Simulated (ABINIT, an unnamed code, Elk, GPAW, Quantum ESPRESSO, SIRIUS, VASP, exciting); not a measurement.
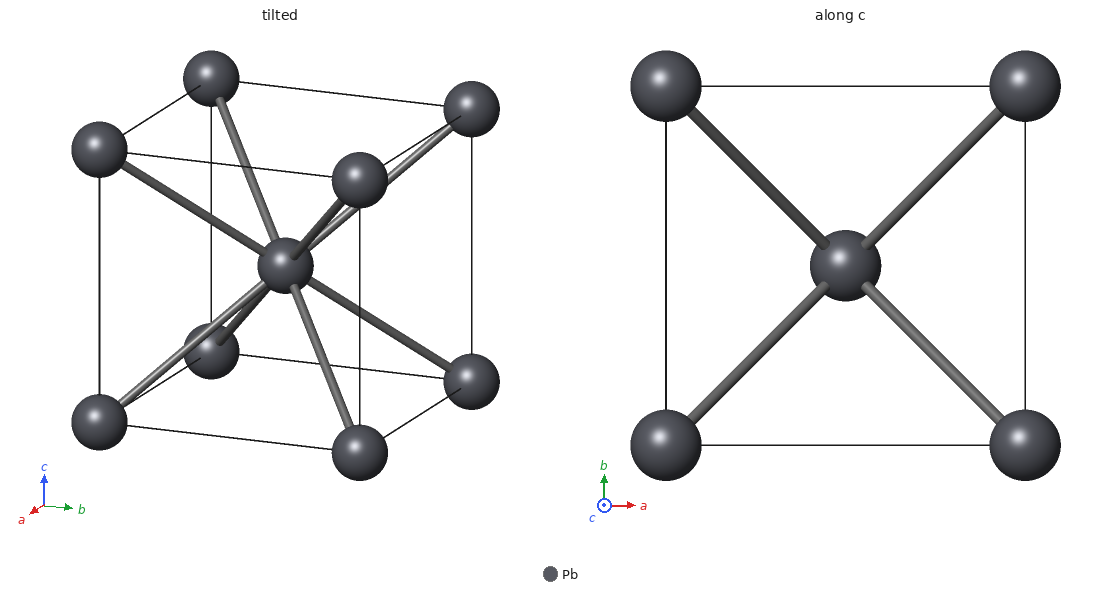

Pb, body-centred cubic (W type), space group Im-3m (No. 229), a = 3.959 Å, b = 3.959 Å, c = 3.959 Å, α = 90.00°, β = 90.00°, γ = 90.00° (31.03 Å³/atom). View slightly off an axis and along the c axis, drawn as a ball-and-stick model. The conventional unit cell is outlined; an atom on or near a face, edge or corner is repeated at each equivalent position. The cell is a structure listed in the Materials Project. This isn't the form of Pb at room conditions, which is fcc.

The cell was scaled uniformly, at fixed shape and fractional positions, in eight programs or potential sets. Alike in all runs: functional PBE; k mesh 9 × 9 × 9 on the run's cell of 1 atom; occupations fermi-dirac, width 0.05 eV; no spin polarisation; no spin-orbit coupling.

Energies from SIRIUS (PseudoDojo 0.4.1 standard):

| volume (Å³/atom) | E − E(lowest point) (meV/atom) |
| --- | --- |
| 29.172 | 27.92 |
| 29.792 | 14.98 |
| 30.413 | 6.35 |
| 31.034 | 1.51 |
| 31.654 | 0.00 |
| 32.275 | 1.37 |
| 32.896 | 5.25 |

Fit a third-order Birch-Murnaghan equation of state to these points.

Answer. V0 = 31.66 Å³/atom (a0 = 3.986 Å), B0 = 38.0 GPa and B0′ = 6.0. V0 lies 2.0 % above the volume of the cell as given.

The same fit in all programs:

| program | V0 (Å³/atom) | a0 (Å) | B0 (GPa) | B0′ |
| --- | --- | --- | --- | --- |
| SIRIUS (PseudoDojo 0.4.1 standard) | 31.66 | 3.986 | 38.0 | 6.0 |
| unnamed code (unnamed-code PAW soft_1) | 31.66 | 3.986 | 37.9 | 5.9 |
| GPAW (PAW data 1.2.1) | 31.44 | 3.977 | 39.2 | 5.7 |
| Elk (all-electron) | 31.69 | 3.987 | 38.0 | 5.8 |
| exciting (all-electron) | 31.64 | 3.985 | 38.3 | 5.8 |
| VASP (PBE potentials, release 64 Pb_d) | 31.67 | 3.986 | 37.8 | 5.9 |
| ABINIT (JTH PAW PBE v2.0) | ? | ? | ? | ? |
| Quantum ESPRESSO (SSSP 1.3 efficiency) | 31.67 | 3.986 | 37.9 | 6.1 |

Estimate the row of ABINIT (JTH PAW PBE v2.0).

Answer. V0 = 31.72 Å³/atom, a0 = 3.988 Å, B0 = 37.7 GPa and B0′ = 6.0. The other rows span 31.44 to 31.69 Å³/atom and 37.8 to 39.2 GPa.

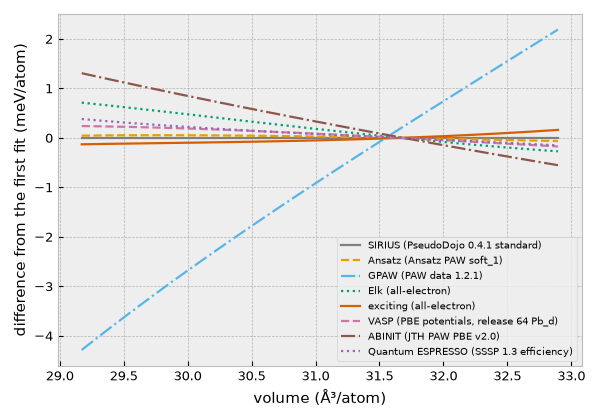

Each fitted curve, counted from its own minimum, less that of SIRIUS (PseudoDojo 0.4.1 standard). With one functional throughout, the spread comes from potentials, basis sets and numerical settings; B0′ is uncertain by a few tenths over so narrow a range.

Caveat: spin-orbit coupling matters for Pb, in volumes and forces too.

Wall-clock times, where recorded: PBE equation of state in the unnamed code, 5.6 s on one thread. The hosts were shared with other jobs. The unnamed code was a development build. The version of Quantum ESPRESSO was 7.5.
